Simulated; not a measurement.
**Single-point calculation of Ba2FeMoO6 (part 1 of 2)**

System: Ba2FeMoO6 (10 atoms in the cell).
Method: DFT PBE+U, scalar-relativistic, plane waves, PAW, Ueff = 5.3 eV on Fe d; Ueff = 4.38 eV on Mo d.

The structure derives from an entry of the Crystallography Open Database. The run did not end well. It belongs to a series of runs on one base structure; here: the database's cell and atoms.

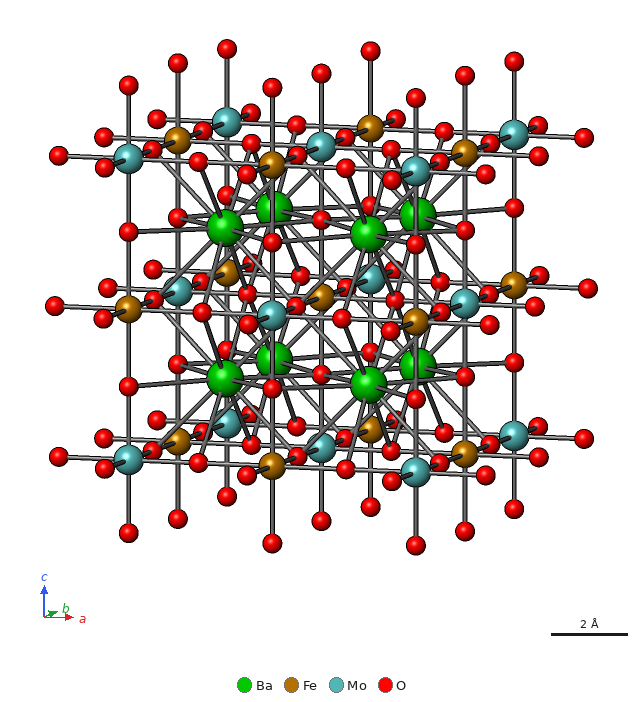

The input geometry (ball-and-stick view of the cell 4 times as large as that of the calculation, set on its symmetry axes, seen slightly off an axis; bonded neighbours outside the cell are drawn too).

Input file:
```yaml
crystal:
  lattice:
    - [0.0, 4.0345, 4.0345]
    - [4.0345, 0.0, 4.0345]
    - [4.0345, 4.0345, 0.0]
  atoms:
    - { symbol: Ba, position: [0.25, 0.25, 0.25] }
    - { symbol: Ba, position: [0.75, 0.75, 0.75] }
    - { symbol: Fe, position: [0.5, 0.5, 0.5], spin: 4.28 }
    - { symbol: Mo, position: [0.0, 0.0, 0.0], spin: -0.55 }
    - { symbol: O, position: [0.7568, 0.2432, 0.2432], spin: 0.12 }
    - { symbol: O, position: [0.2432, 0.7568, 0.2432], spin: 0.12 }
    - { symbol: O, position: [0.2432, 0.7568, 0.7568], spin: 0.12 }
    - { symbol: O, position: [0.7568, 0.2432, 0.7568], spin: 0.12 }
    - { symbol: O, position: [0.2432, 0.2432, 0.7568], spin: 0.12 }
    - { symbol: O, position: [0.7568, 0.7568, 0.2432], spin: 0.12 }
basis:
  ecutwfc: 420
kpoints:
  mp_grid: { grid: [8, 8, 8] }
hamiltonian:
  xc: pbe
  hubbard:
    sites:
      - { species: Fe, l: d, u_eff: 5.3 }
      - { species: Mo, l: d, u_eff: 4.38 }
scf:
  occupations: { method: gaussian, width: 0.1 }
output:
  forces: true
  stress: true
  eigenvalues: true
  populations: true
magnetization:
  spin_polarized: true
```

Launch command:
```bash
dft run input.yaml --threads 2 --pin off --max-ram 5120MiB --backend cpu --events-out ev --progress --plain --runs-dir out
```

What the program printed:
```
Warning: where an SCF of this run starts from atoms to list the orders of its open shells, Fe (site 2, from 0) starts with 4.00 μB on its 3d shell, in the place of the 4.28 μB that the deck gives it: its open shells can hold no more by Hund's first rule. To start from spheres of the given moment, type scf.initial_density.shell_occupations: []
Ba: projections on atomic orbitals take those of the free atom [Kr 4d10] 5s2 5p6 6s2, of charge +0.00 (hamiltonian.pseudopotentials.projection_atoms); the dataset's partial waves leave at most 9.7e-6 of an orbital's norm unspanned inside its sphere
Fe: projections on atomic orbitals take those of the free atom [Ne] 3s2 3p6 3d6 4s2, of charge +0.00 (hamiltonian.pseudopotentials.projection_atoms); the dataset's partial waves leave at most 1.1e-6 of an orbital's norm unspanned inside its sphere
Mo: projections on atomic orbitals take those of the free atom [Ar 3d10] 4s2 4p6 4d5 5s1, of charge +0.00 (hamiltonian.pseudopotentials.projection_atoms); the dataset's partial waves leave at most 6.0e-6 of an orbital's norm unspanned inside its sphere
O: projections on atomic orbitals take those of the free atom [He] 2s2 2p4, of charge +0.00 (hamiltonian.pseudopotentials.projection_atoms); the dataset's partial waves leave at most 1.9e-8 of an orbital's norm unspanned inside its sphere
Engine: dft, aarch64-unknown-linux-gnu
Pseudopotentials: kind: paw
Pseudopotential: Ba, paw, valence charge 10, recommended cutoff 420 eV (normal), Ba.paw
Pseudopotential: Fe, paw, valence charge 16, recommended cutoff 420 eV (normal), Fe.paw
Pseudopotential: Mo, paw, valence charge 14, recommended cutoff 420 eV (normal), Mo.paw
Pseudopotential: O, paw, valence charge 6, recommended cutoff 420 eV (normal), O.paw
Functional definition: PBE
  parameter kappa = 0.804
  parameter beta = 0.06672455060314922
  exchange = pbe_x(kappa = kappa, mu = beta*pi^2/3)
  correlation = pbe_c(beta = beta)
Crystal: 10 atoms, lattice volume = 131.341 Å³
Basis set: ecut = 420 eV, 2637 PW (Γ), exchange–correlation on 80×80×80 points (8 copies of the dense FFT grid, shifted against one another)
Bands: 56, of which v1, the nominal top of the filled ones, is band 43 counted from 1 (42 counted from 0)
Symmetry: 48 space group operations
Space group: Fm-3m (ITA 225), of the structure as read, at distance tolerance 5.1e-5 Å
Magnetic group: BNS 225.116 (UNI 1618), of the structure as read, at distance tolerance 5.1e-5 Å
k-points: 29 of 512
Non-local potential: Ba, projectors of the file, l = 0: 3, l = 1: 2, l = 2: 2, l = 3: 2
Non-local potential: Fe, projectors of the file, l = 0: 3, l = 1: 2, l = 2: 3, l = 3: 1
Non-local potential: Mo, projectors of the file, l = 0: 3, l = 1: 2, l = 2: 2, l = 3: 1
Non-local potential: O, projectors of the file, l = 0: 2, l = 1: 2, l = 2: 1
PAW form: soft (Blöchl's): semilocal exchange-correlation on the pseudo side does not see the compensation charge
PAW one-centre angular grid: Ba, 194 points (default); XC on 64 Gauss nodes
PAW one-centre angular grid: Fe, 590 points (default); XC on 64 Gauss nodes
PAW one-centre angular grid: Mo, 590 points (default); XC on 64 Gauss nodes
PAW one-centre angular grid: O, 110 points (default); XC on 64 Gauss nodes
Initial density: superposition of atomic densities (chi_scale 0.1, normalization cell, long waves kept (reshape's long-wave potential 0.00 eV rms))
Starting moments: Σ|m| = 5.55 μB on 8 of 10 sites
Initial wavefunctions: pseudopotential atomic-orbital guess
Functional: x = pbe(κ = 0.804, μ = 0.2195149727645171), c = pbe(β = 0.06672455060314922)
SCF iter   1: F=—  HF=-24747.863548 eV  |F-HF|=—  |Δ(HF+E_count)|=         —  Δρ=7.64e-2 (↑4.58e-2 ↓7.64e-2)  dr2=3.93e1  dr2_m=4.51e-1  M=4.000 μB ∫|m|=4.190 μB  β_m=0.30  ethr=3.10e-3  ⟨swp⟩=11.1  Hψ=16114  notcnv=0
preconditioner: auto → Kerker (q_TF=auto, 2.542 Å⁻¹)  [metal: Δε(μ)=0.018 eV  Ē_g=12.496 eV  σ=0.100 eV  W_gap=0.10  n_scr=26 (ndim 8)  ℏωp=26.3 eV  f_vac=0.000  D(μ)=5.85/eV (n_scr^D=58)]
spin=Collinear: Kerker preconditioning applied to the charge; magnetization (m = ρ↑ − ρ↓) channel mixes plain (no charge-response kernel on spin).
SCF iter   2: F=—  HF=-24743.514741 eV  |F-HF|=—  |Δ(HF+E_count)|=    4.35e0  Δρ=3.85e-2 (↑3.19e-2 ↓3.85e-2)  dr2=1.57e1  dr2_m=6.55e-2  M=4.000 μB ∫|m|=4.515 μB  β_m=0.30  ethr=3.10e-3  ⟨swp⟩=3.7  Hψ=7098  notcnv=0  defer=335
SCF iter   3: F=—  HF=-24741.175963 eV  |F-HF|=—  |Δ(HF+E_count)|=    2.34e0  Δρ=4.25e-2 (↑1.69e-2 ↓4.25e-2)  dr2=3.85e0  dr2_m=5.05e-1  M=4.000 μB ∫|m|=5.421 μB  β_m=0.30  ethr=3.10e-3  ⟨swp⟩=4.8  Hψ=7377  notcnv=0  defer=332
SCF iter   4: F=—  HF=-24741.331362 eV  |F-HF|=—  |Δ(HF+E_count)|=   1.55e-1  Δρ=2.33e-2 (↑1.93e-2 ↓2.33e-2)  dr2=4.54e0  dr2_m=1.90e-2  M=4.000 μB ∫|m|=4.745 μB  β_m=0.30  ethr=3.10e-3  ⟨swp⟩=4.2  Hψ=7120  notcnv=0  defer=345
SCF iter   5: F=—  HF=-24741.620407 eV  |F-HF|=—  |Δ(HF+E_count)|=   2.89e-1  Δρ=4.46e-2 (↑1.87e-2 ↓4.46e-2)  dr2=8.39e0  dr2_m=4.56e-1  M=4.000 μB ∫|m|=5.543 μB  β_m=0.30  ethr=3.10e-3  ⟨swp⟩=5.5  Hψ=8203  notcnv=0  defer=386
SCF iter   6: F=—  HF=-24740.784796 eV  |F-HF|=—  |Δ(HF+E_count)|=   8.36e-1  Δρ=2.14e-2 (↑7.27e-3 ↓2.14e-2)  dr2=9.11e-1  dr2_m=1.27e-1  M=4.000 μB ∫|m|=5.488 μB  β_m=0.30  ethr=3.10e-3  ⟨swp⟩=4.4  Hψ=6984  notcnv=0  defer=339
SCF iter   7: F=—  HF=-24740.685334 eV  |F-HF|=—  |Δ(HF+E_count)|=   9.95e-2  Δρ=8.35e-3 (↑6.35e-3 ↓8.35e-3)  dr2=1.96e-1  dr2_m=3.25e-2  M=4.000 μB ∫|m|=5.432 μB  β_m=1.00  ethr=1.06e-3  ⟨swp⟩=3.0  Hψ=5921  notcnv=0  defer=343
SCF iter   8: F=—  HF=-24740.657578 eV  |F-HF|=—  |Δ(HF+E_count)|=   2.78e-2  Δρ=4.37e-3 (↑2.07e-3 ↓4.37e-3)  dr2=4.95e-2  dr2_m=5.31e-3  M=4.000 μB ∫|m|=5.487 μB  β_m=0.30  ethr=2.28e-4  ⟨swp⟩=2.7  Hψ=5625  notcnv=0  defer=348
SCF iter   9: F=—  HF=-24740.676411 eV  |F-HF|=—  |Δ(HF+E_count)|=   1.88e-2  Δρ=3.01e-3 (↑3.01e-3 ↓2.75e-3)  dr2=4.47e-2  dr2_m=1.76e-3  M=4.000 μB ∫|m|=5.551 μB  β_m=1.00  ethr=5.76e-5  ⟨swp⟩=2.2  Hψ=6015  notcnv=0  defer=359
SCF iter  10: F=—  HF=-24740.676856 eV  |F-HF|=—  |Δ(HF+E_count)|=   4.46e-4  Δρ=1.96e-3 (↑1.25e-3 ↓1.96e-3)  dr2=1.60e-3  dr2_m=2.91e-3  M=4.000 μB ∫|m|=5.552 μB  β_m=0.30  ethr=5.20e-5  ⟨swp⟩=2.7  Hψ=5806  notcnv=0  defer=350
SCF iter  11: F=—  HF=-24740.681635 eV  |F-HF|=—  |Δ(HF+E_count)|=   4.78e-3  Δρ=2.16e-3 (↑9.33e-4 ↓2.16e-3)  dr2=4.18e-3  dr2_m=2.64e-3  M=4.000 μB ∫|m|=5.557 μB  β_m=0.30  ethr=1.86e-6  ⟨swp⟩=2.0  Hψ=5280  notcnv=0  defer=350
SCF iter  12: F=—  HF=-24740.685792 eV  |F-HF|=—  |Δ(HF+E_count)|=   4.16e-3  Δρ=1.99e-3 (↑1.27e-3 ↓1.99e-3)  dr2=1.53e-2  dr2_m=6.73e-4  M=4.000 μB ∫|m|=5.616 μB  β_m=1.00  ethr=1.86e-6  ⟨swp⟩=2.1  Hψ=5556  notcnv=0  defer=350
SCF iter  13: F=—  HF=-24740.685598 eV  |F-HF|=—  |Δ(HF+E_count)|=   1.94e-4  Δρ=8.15e-4 (↑8.15e-4 ↓6.78e-4)  dr2=1.37e-4  dr2_m=6.53e-4  M=4.000 μB ∫|m|=5.620 μB  β_m=0.30  ethr=1.86e-6  ⟨swp⟩=2.0  Hψ=5539  notcnv=0  defer=350
SCF iter  14: F=—  HF=-24740.686858 eV  |F-HF|=—  |Δ(HF+E_count)|=   1.26e-3  Δρ=6.62e-4 (↑6.30e-4 ↓6.62e-4)  dr2=1.05e-5  dr2_m=4.99e-4  M=4.000 μB ∫|m|=5.629 μB  β_m=0.30  ethr=1.60e-7  ⟨swp⟩=2.3  Hψ=5627  notcnv=0  defer=351
SCF iter  15: F=—  HF=-24740.687640 eV  |F-HF|=—  |Δ(HF+E_count)|=   7.82e-4  Δρ=5.27e-4 (↑5.27e-4 ↓4.20e-4)  dr2=8.36e-5  dr2_m=2.59e-4  M=4.000 μB ∫|m|=5.642 μB  β_m=0.30  ethr=1.22e-8  ⟨swp⟩=2.6  Hψ=5870  notcnv=0  defer=351
Mixer restart at iter 15: flushing history
spin-set hold released at iteration 15 (site moments' squared step at or under half its running peak, from the soft ceiling on): the magnetisation degrees of freedom join the quasi-Newton model from the next iteration; the mixer history was flushed
SCF iter  16: F=—  HF=-24740.688117 eV  |F-HF|=—  |Δ(HF+E_count)|=   4.77e-4  Δρ=4.55e-4 (↑4.17e-4 ↓4.55e-4)  dr2=4.24e-6  dr2_m=2.27e-4  M=4.000 μB ∫|m|=5.649 μB  β_m=0.65  ethr=1.22e-8  ⟨swp⟩=2.4  Hψ=5452  notcnv=0  defer=351
SCF iter  17: F=—  HF=-24740.689059 eV  |F-HF|=—  |Δ(HF+E_count)|=   9.42e-4  Δρ=5.61e-4 (↑2.88e-4 ↓5.61e-4)  dr2=5.04e-4  dr2_m=1.20e-4  M=4.000 μB ∫|m|=5.683 μB  β_m=0.57  ethr=4.93e-9  ⟨swp⟩=3.1  Hψ=7521  notcnv=0  defer=351
SCF iter  18: F=—  HF=-24740.689160 eV  |F-HF|=—  |Δ(HF+E_count)|=   1.01e-4  Δρ=2.70e-4 (↑1.75e-4 ↓2.70e-4)  dr2=2.60e-5  dr2_m=5.64e-5  M=4.000 μB ∫|m|=5.697 μB  β_m=0.79  ethr=4.93e-9  ⟨swp⟩=3.0  Hψ=7392  notcnv=0  defer=352
SCF iter  19: F=—  HF=-24740.689230 eV  |F-HF|=—  |Δ(HF+E_count)|=   7.00e-5  Δρ=2.00e-4 (↑3.20e-5 ↓2.00e-4)  dr2=8.52e-5  dr2_m=9.74e-6  M=4.000 μB ∫|m|=5.711 μB  β_m=0.89  ethr=4.93e-9  ⟨swp⟩=3.0  Hψ=6564  notcnv=0  defer=352
SCF iter  20: F=—  HF=-24740.689223 eV  |F-HF|=—  |Δ(HF+E_count)|=   7.02e-6  Δρ=1.50e-5 (↑1.50e-5 ↓1.44e-5)  dr2=1.61e-6  dr2_m=2.07e-8  M=4.000 μB ∫|m|=5.712 μB  β_m=0.89  ethr=4.93e-9  ⟨swp⟩=2.6  Hψ=5504  notcnv=0  defer=352
SCF iter  21: F=—  HF=-24740.689223 eV  |F-HF|=—  |Δ(HF+E_count)|=   2.15e-8  Δρ=1.77e-5 (↑7.78e-6 ↓1.77e-5)  dr2=6.01e-7  dr2_m=5.28e-8  M=4.000 μB ∫|m|=5.712 μB  β_m=0.86  ethr=1.87e-9  ⟨swp⟩=2.0  Hψ=4905  notcnv=0  defer=352
SCF iter  22: F=—  HF=-24740.689223 eV  |F-HF|=—  |Δ(HF+E_count)|=   6.97e-8  Δρ=8.46e-6 (↑2.71e-6 ↓8.46e-6)  dr2=1.18e-7  dr2_m=1.89e-8  M=4.000 μB ∫|m|=5.712 μB  β_m=0.93  ethr=6.99e-10  ⟨swp⟩=2.0  Hψ=4664  notcnv=0  defer=352
SCF iter  23: F=-24740.689223 eV  HF=-24740.689223 eV  |F-HF|=1.88e-8  |Δ(HF+E_count)|=   9.46e-9  Δρ=2.64e-6 (↑8.02e-7 ↓2.64e-6)  dr2=2.43e-8  dr2_m=1.32e-9  M=4.000 μB ∫|m|=5.712 μB  ethr=1.16e-10  ⟨swp⟩=19.7  Hψ=19872  notcnv=0
SCF 1 converged in 23 iterations: F = -24740.689223 eV  dr2 = 2.43e-8
  greatest PAW one-centre occupation: 1.003 electrons in one spin orbital (limit 2), on the Fe atom at site 2 (counted from 0), in its partial waves of l = 1
Symmetry: 12 space group operations
k-points: 65 of 512
Initial density: read from a saved state, or passed on in memory by an earlier SCF of this step, an earlier step, the calling program or the single point that the run made first
Starting moments: Σ|m| = 5.55 μB on 8 of 10 sites; this step starts from the density that it was given
Initial wavefunctions: those read from a saved state, or passed on in memory by an earlier step or the calling program
iter 1 solved again at ethr=2.83e-11 eV; its pass at ethr=1.16e-6 eV (dr2=2.43e-8 eV) is discarded
```

The PBE+U single point behind this (10 atoms in its input) was stopped at its time limit after 5.2 min of wall time on 2 threads of Arm Neoverse V2, with a peak memory of 2.7 GiB. The host was shared, so the time is rough. The program was a development build.
